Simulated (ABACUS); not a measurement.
**Ge: geometry relaxation (part 4 of 4)**

Ge (2 atoms in the cell); Kohn-Sham DFT of a periodic cell, rSCAN, SG15 ONCV 1.2 PBE, no spin polarisation (ABACUS 3.10.1); cutoff 1238.12 eV, 7×7×7 k-mesh, fermi-dirac of 0.05 eV. The structure derives from a Materials Project entry.

Geometry of the input (Å; fractional positions):
```
-2.5745  2.5745  1.3974
2.5745  -2.5745  1.3974
2.5745  2.5745  -1.3974
Ge 0.5000  0.5000  0.0000
Ge 0.2500  0.7500  0.5000
```

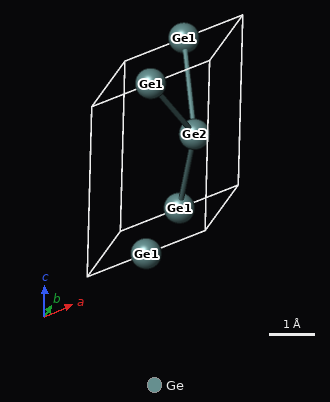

The geometry at step 4 of the log (ball-and-stick view of the reduced cell, seen slightly off an axis; atoms are numbered from 1 in the order of the input).

## The program's output, continued
```
------------------------------------------------------------------------------------------
                       Ge1         0.0000000000         0.0000000000         0.0000000000
                       Ge2         0.0000000000         0.0000000000         0.0000000000
------------------------------------------------------------------------------------------

----------------------------------------------------------------
 TOTAL-STRESS (KBAR)
----------------------------------------------------------------
         0.3179868752         0.0000000000        -0.0000000000
         0.0000000000         0.3179868752         0.0000000000
         0.0000000000         0.0000000000         0.1728986997
----------------------------------------------------------------
 TOTAL-PRESSURE: 0.269624 KBAR

 Largest gradient in force is 0.000000 eV/A.
 Threshold is 0.010000 eV/A.

 Largest gradient in stress is 0.317987 kbar.
 Threshold is 0.200000 kbar.

 Relaxation is not converged yet!
DIRECT COORDINATES
    atom                   x                   y                   z     mag                  vx                  vy                  vz
taud_Ge1            0.5000000000        0.5000000000        0.0000000000  0.0000        0.0000000000        0.0000000000        0.0000000000
taud_Ge2            0.2500000000        0.7500000000        0.5000000000  0.0000        0.0000000000        0.0000000000        0.0000000000

                          Volume (Bohr^3) = 243.885086
                             Volume (A^3) = 36.139998

 Lattice vectors: (Cartesian coordinate: in unit of a_0)
            -2.521822           +2.521822           +1.420691
            +2.521822           -2.521822           +1.420691
            +2.521822           +2.521822           -1.420691
 Reciprocal vectors: (Cartesian coordinate: in unit of 2 pi/a_0)
            +0.000000           +0.198269           +0.351941
            +0.198269           +0.000000           +0.351941
            +0.198269           +0.198269           +0.000000

 -------------------------------------------
 STEP OF RELAXATION : 9
 -------------------------------------------

[... set-up of the moved cell ...]

 PW ALGORITHM --------------- ION=   9  ELEC=   1--------------------------------
 Notice: Threshold on eigenvalues was too large.
 hsover_error=0.280000 > DRHO=0.000000
 Origin diag ethr = 0.010000
 New diag ethr = 0.000000

 Density error is 0.000000024106
                          Error Threshold = 0.000000000094
----------------------------------------------------------
     Energy           Rydberg                 eV
----------------------------------------------------------
 E_KohnSham     -281.4674440713      -3829.5610408665
 E_Harris       -281.4681085969      -3829.5700822008
 E_Fermi        1.0485526993         14.2662913643
----------------------------------------------------------

 PW ALGORITHM --------------- ION=   9  ELEC=   2--------------------------------

 Density error is 0.000000000846
                          Error Threshold = 0.000000000086
----------------------------------------------------------
     Energy           Rydberg                 eV
----------------------------------------------------------
 E_KohnSham     -281.4674440831      -3829.5610410260
 E_KS(sigma->0) -281.4672258840      -3829.5580722755
 E_Harris       -281.4676008309      -3829.5631736903
 E_band         -9.7555684584        -132.7313182638
 E_one_elec     -80.7404428628       -1098.5300819775
 E_Hartree      58.4577944845        795.3590975018
 E_xc           -33.2905207901       -452.9407721327
 E_Ewald        -225.8938385165      -3073.4433469165
 E_entropy(-TS) -0.0004363981        -0.0059375009
 E_descf        0.0000000000         0.0000000000
 E_exx          0.0000000000         0.0000000000
 E_Fermi        1.0485401297         14.2661203451
----------------------------------------------------------

 charge density convergence is achieved
 final etot is -3829.56104102597 eV
 EFERMI = 14.26612034505 eV

 STATE ENERGY(eV) AND OCCUPATIONS    NSPIN == 1
 1/10 kpoint (Cartesian) = 0.00000 0.00000 0.00000 (3637 pws)
       1     -10.276873       0.005831
       2     -10.179048       0.005831
       3     -10.176394       0.005831
       4     -10.141269       0.005831
       5     -10.036512       0.005831
       6     -10.036512       0.005831
       7     -10.026375       0.005831
       8     -10.026375       0.005831
       9      -9.934325       0.005831
      10      -9.854928       0.005831
      11       0.195952       0.005831
      12      10.496539       0.005831
      13      11.947095       0.005831
      14      11.947095       0.005831
      15      18.508516       0.000000
      16      22.297039       0.000000
      17      22.693350       0.000000
      18      22.693350       0.000000

 2/10 kpoint (Cartesian) = 0.02832 0.00000 -0.05028 (3655 pws)
       1     -10.266693       0.046647
       2     -10.163164       0.046647
       3     -10.156180       0.046647
       4     -10.114216       0.046647
       5     -10.055772       0.046647
       6     -10.045638       0.046647
       7     -10.029972       0.046647
       8     -10.027748       0.046647
       9      -9.940829       0.046647
      10      -9.865711       0.046647
      11       0.705721       0.046647
      12       9.777727       0.046647
      13      11.935446       0.046647
      14      13.565639       0.046647
      15      18.862638       0.000000
      16      19.430421       0.000000
      17      19.552338       0.000000
      18      21.533165       0.000000

 3/10 kpoint (Cartesian) = 0.05665 0.00000 -0.10055 (3669 pws)
       1     -10.242081       0.046647
       2     -10.136565       0.046647
       3     -10.127384       0.046647
       4     -10.104375       0.046647
       5     -10.083736       0.046647
       6     -10.047286       0.046647
       7     -10.025001       0.046647
       8     -10.001156       0.046647
       9      -9.958261       0.046647
      10      -9.889048       0.046647
      11       2.223861       0.046647
      12       9.384608       0.046647
      13      12.117854       0.046647
      14      13.875145       0.046628
      15      15.527786       0.000000
      16      16.892989       0.000000
      17      19.471774       0.000000
      18      19.868155       0.000000

 4/10 kpoint (Cartesian) = 0.08497 0.00000 -0.15083 (3681 pws)
       1     -10.220115       0.046647
       2     -10.144944       0.046647
       3     -10.136814       0.046647
       4     -10.114676       0.046647
       5     -10.076046       0.046647
       6     -10.063432       0.046647
       7      -9.978380       0.046647
       8      -9.974033       0.046647
       9      -9.952320       0.046647
      10      -9.913062       0.046647
      11       4.602190       0.046647
      12       8.284037       0.046647
      13      11.427001       0.046647
      14      12.545610       0.046647
      15      12.971427       0.046647
      16      17.557107       0.000000
      17      18.201502       0.000000
      18      20.089927       0.000000

 5/10 kpoint (Cartesian) = 0.02832 0.02832 -0.10055 (3671 pws)
       1     -10.250728       0.046647
       2     -10.141872       0.046647
       3     -10.126189       0.046647
       4     -10.086324       0.046647
       5     -10.070006       0.046647
       6     -10.060495       0.046647
       7     -10.046961       0.046647
       8     -10.003171       0.046647
       9      -9.951407       0.046647
      10      -9.879045       0.046647
      11       1.981618       0.046647
      12       9.911492       0.046647
      13      13.094057       0.046647
      14      14.503373       0.000402
      15      14.996069       0.000000
      16      15.450907       0.000000
      17      19.787680       0.000000
      18      20.002630       0.000000

 6/10 kpoint (Cartesian) = 0.02832 0.05665 -0.15083 (3676 pws)
       1     -10.232580       0.093294
       2     -10.143743       0.093294
       3     -10.116462       0.093294
       4     -10.108594       0.093294
       5     -10.076625       0.093294
       6     -10.070831       0.093294
       7     -10.009060       0.093294
       8      -9.971609       0.093294
       9      -9.947410       0.093294
      10      -9.897697       0.093294
      11       4.173839       0.093294
      12       9.193196       0.093294
      13      11.094972       0.093294
      14      12.304538       0.093294
      15      14.260587       0.049226
      16      16.537774       0.000000
      17      18.231231       0.000000
      18      19.937544       0.000000

[... levels at 4 further k points ...]

------------------------------------------------------------------------------------------
 TOTAL-FORCE (eV/Angstrom)
------------------------------------------------------------------------------------------
                       Ge1         0.0000000000         0.0000000000         0.0000000000
                       Ge2         0.0000000000         0.0000000000         0.0000000000
------------------------------------------------------------------------------------------

----------------------------------------------------------------
 TOTAL-STRESS (KBAR)
----------------------------------------------------------------
         0.1228586126         0.0000000000        -0.0000000000
         0.0000000000         0.1228586126         0.0000000000
         0.0000000000        -0.0000000000         0.1690531817
----------------------------------------------------------------
 TOTAL-PRESSURE: 0.138257 KBAR

 Largest gradient in force is 0.000000 eV/A.
 Threshold is 0.010000 eV/A.

 Largest gradient in stress is 0.169053 kbar.
 Threshold is 0.200000 kbar.

 Relaxation is converged!

 --------------------------------------------
 !FINAL_ETOT_IS -3829.5610410259682794 eV
 --------------------------------------------
```

## Trajectory as extended XYZ (Å, eV, eV/Å), 9 frames, from step=0 to step=8
```
2
Lattice="-2.5745 2.5745 1.3974 2.5745 -2.5745 1.3974 2.5745 2.5745 -1.3974" Properties=species:S:1:pos:R:3:forces:R:3 step=0 energy=-3829.54268 pressure_GPa=-2.07
Ge    0.0000    0.0000    1.3974    0.0000   0.0000   0.0000
Ge    2.5745    0.0000    0.6987    0.0000   0.0000   0.0000
2
Lattice="-2.5265 2.5265 1.3993 2.5265 -2.5265 1.3993 2.5265 2.5265 -1.3993" Properties=species:S:1:pos:R:3:forces:R:3 step=1 energy=-3829.55731 pressure_GPa=0.76
Ge    0.0000    0.0000    1.3993    0.0000   0.0000   0.0000
Ge    2.5265    0.0000    0.6997    0.0000   0.0000   0.0000
2
Lattice="-2.5267 2.5267 1.3993 2.5267 -2.5267 1.3993 2.5267 2.5267 -1.3993" Properties=species:S:1:pos:R:3:forces:R:3 step=2 energy=-3829.55731 pressure_GPa=0.77
Ge    0.0000    0.0000    1.3993    0.0000   0.0000   0.0000
Ge    2.5267    0.0000    0.6997    0.0000   0.0000   0.0000
2
Lattice="-2.5186 2.5186 1.4160 2.5186 -2.5186 1.4160 2.5186 2.5186 -1.4160" Properties=species:S:1:pos:R:3:forces:R:3 step=3 energy=-3829.56069 pressure_GPa=0.47
Ge    0.0000    0.0000    1.4160    0.0000   0.0000   0.0000
Ge    2.5186    0.0000    0.7080    0.0000   0.0000   0.0000
2
Lattice="-2.5170 2.5170 1.4193 2.5170 -2.5170 1.4193 2.5170 2.5170 -1.4193" Properties=species:S:1:pos:R:3:forces:R:3 step=4 energy=-3829.56079 pressure_GPa=0.42
Ge    0.0000    0.0000    1.4193    0.0000   0.0000   0.0000
Ge    2.5170    0.0000    0.7097    0.0000   0.0000   0.0000
2
Lattice="-2.5245 2.5245 1.4212 2.5245 -2.5245 1.4212 2.5245 2.5245 -1.4212" Properties=species:S:1:pos:R:3:forces:R:3 step=5 energy=-3829.56098 pressure_GPa=-0.16
Ge    0.0000    0.0000    1.4212    0.0000   0.0000   0.0000
Ge    2.5245    0.0000    0.7106    0.0000   0.0000   0.0000
2
Lattice="-2.5220 2.5220 1.4206 2.5220 -2.5220 1.4206 2.5220 2.5220 -1.4206" Properties=species:S:1:pos:R:3:forces:R:3 step=6 energy=-3829.56104 pressure_GPa=-0.01
Ge    0.0000    0.0000    1.4206    0.0000   0.0000   0.0000
Ge    2.5220    0.0000    0.7103    0.0000   0.0000   0.0000
2
Lattice="-2.5217 2.5217 1.4208 2.5217 -2.5217 1.4208 2.5217 2.5217 -1.4208" Properties=species:S:1:pos:R:3:forces:R:3 step=7 energy=-3829.56104 pressure_GPa=0.03
Ge    0.0000    0.0000    1.4208    0.0000   0.0000   0.0000
Ge    2.5217    0.0000    0.7104    0.0000   0.0000   0.0000
2
Lattice="-2.5218 2.5218 1.4207 2.5218 -2.5218 1.4207 2.5218 2.5218 -1.4207" Properties=species:S:1:pos:R:3:forces:R:3 step=8 energy=-3829.56104 pressure_GPa=0.01
Ge    0.0000    0.0000    1.4207    0.0000   0.0000   0.0000
Ge    2.5218    0.0000    0.7103    0.0000   0.0000   0.0000
```

## Summary

- outcome: converged
- space group (tolerance 0.01 Å): I4₁/amd (141)
- electrons treated: 28
- free energy: −3829.5610 eV
- Fermi energy: 14.266 eV
- gap on the k-point mesh: none (metallic)
- pressure: 0.01 GPa
- final volume: 36.14 Å³
- largest force (length of the vector) at the end: under 0.001 eV/Å
- final cell: a = 3.839 Å, b = 3.839 Å, c = 3.839 Å, α = 97.87°, β = 97.87°, γ = 136.56°
- hardware: 4 threads of Intel Xeon (Sapphire Rapids), 16 GiB of memory available, shared host
- wall time: 3 min (CPU time 12 min)
- peak memory: 0.4 GiB
